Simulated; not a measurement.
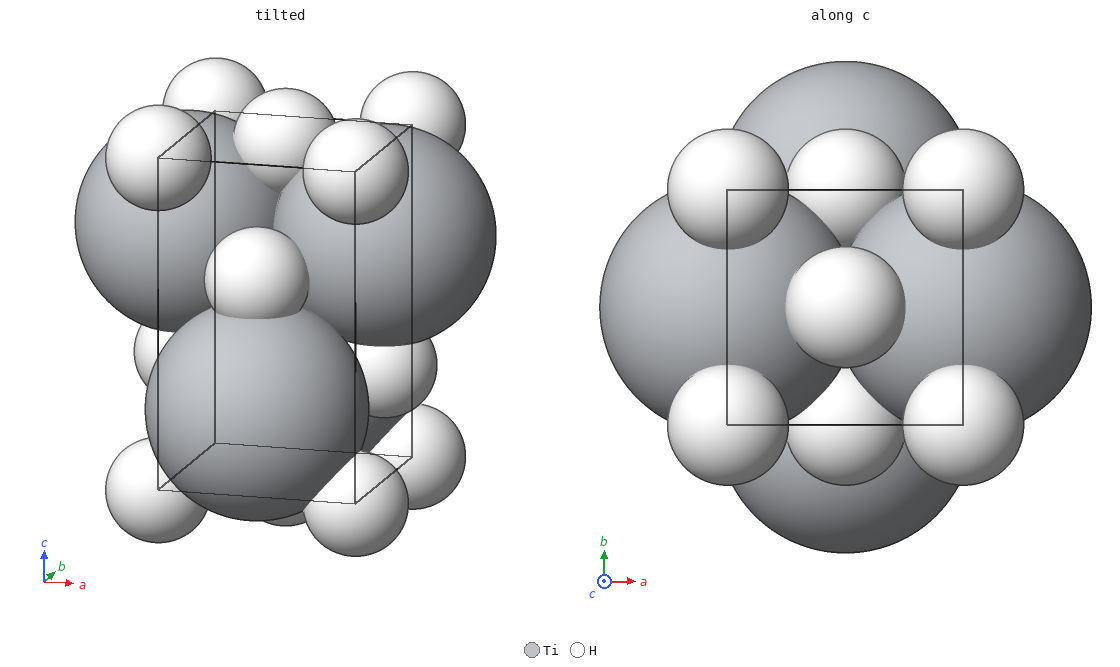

The crystal in a space-filling representation, seen slightly off an axis and along the c axis. The lines enclose the conventional unit cell; boundary atoms appear with their images. Cell: a = 2.92 Å, b = 2.92 Å, c = 4.87 Å, α = 90.00°, β = 90.00°, γ = 90.00°.

The structure was taken from a structure listed in the Materials Project. Earlier steps of the study may have refined or changed the cell and positions. A calculation with the program used it as input.

**Describe the arrangement of the atoms.**

It has the composition TiH2. It takes space group P4/nmm (No. 129) on a primitive tetragonal lattice. It has 6 atoms to the cell (2 Ti, 4 H).

Results below were computed with DFT r2SCAN, scalar-relativistic, plane waves, PAW; the settings were a basis cut at 500 eV, k-points on a 12×12×8 grid, Gaussian smearing of 0.1 eV, no spin polarisation.

**Classify it as metallic or gapped, with the value.**

No gap: in this calculation bands cross the Fermi level.

**How are the electrons shared out in a Bader analysis?**

Ti +1.35 e; H -0.73 to -0.62 e.

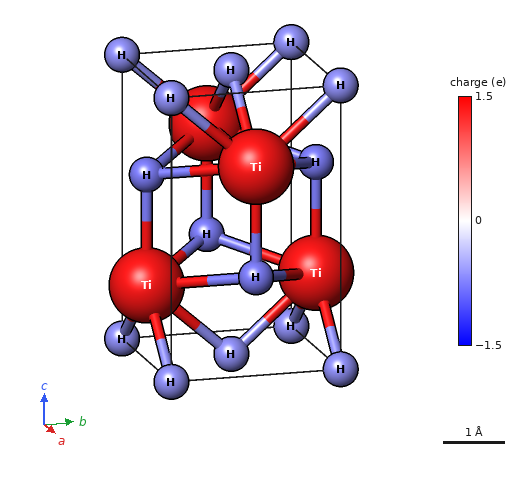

The atoms coloured by those charges. The run's cell of 6 atoms is drawn.

**Is this the optimised geometry for these settings?**

No. The largest force is 0.05 eV/Å, on H. The pressure is -1.8 GPa, so the cell would contract.

Cost: the r2SCAN single point behind this (6 atoms in its input) needed 69 s (wall time) on one thread of Arm Neoverse V2, with a peak memory of 0.51 GiB. The command was `dft run input.yaml --threads 1 --pin off --max-ram 2560MiB --backend cpu --events-out ev --progress --plain --runs-dir out`. The host was shared with other jobs. The program was a development build.
